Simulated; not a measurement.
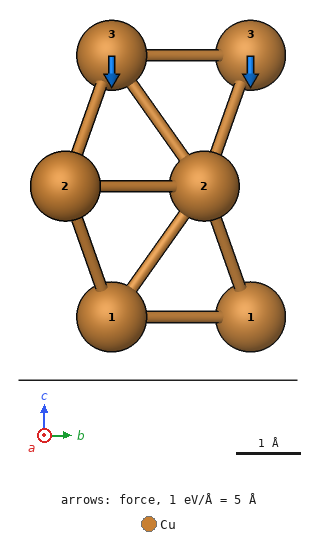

Starting geometry of a slab of composition Cu (cut from the P6_3/mmc phase) with the computed forces as blue arrows. The picture is a ball-and-stick view of the 3 × 2 repeat of the cell, outlined in the plane, without the vacuum, seen along the a axis.

Case: clean slab, lower half held. The slab is the (0 0 1) face of Cu. 1 atoms are held fixed.

These are results of DFT r2SCAN, scalar-relativistic, plane waves, PAW, not measurements. (plane-wave cutoff 500 eV; k-point mesh 12 × 12 × 1; occupations gaussian; smearing width 0.1 eV; no spin polarisation; dipole correction; atoms relaxed in a fixed cell; force threshold 0.03 eV/Å; at most 70 steps)

> What follows when this structure is relaxed?

It isn't relaxed: the largest force vector, on Cu3, is 0.11 eV/Å. The atoms end up moving mostly along the starting forces (cosine between the two patterns 0.89). The atom that moves furthest is Cu3 (0.061 Å along the normal (−c)). The cell stays as it was. Among the contacts that change: Cu1–Cu2 2.530 → 2.505 Å. After 2 geometry steps the energy has fallen by 3.1 meV per cell of the calculation. Largest force component: 0.11 eV/Å at the start, 0.0078 eV/Å at the end. Cost: 64 s on 2 threads of Intel(R) Xeon(R) Processor @ 2.50GHz (Skylake/Cascade Lake), with other jobs on the host, peak memory 0.67 GiB.
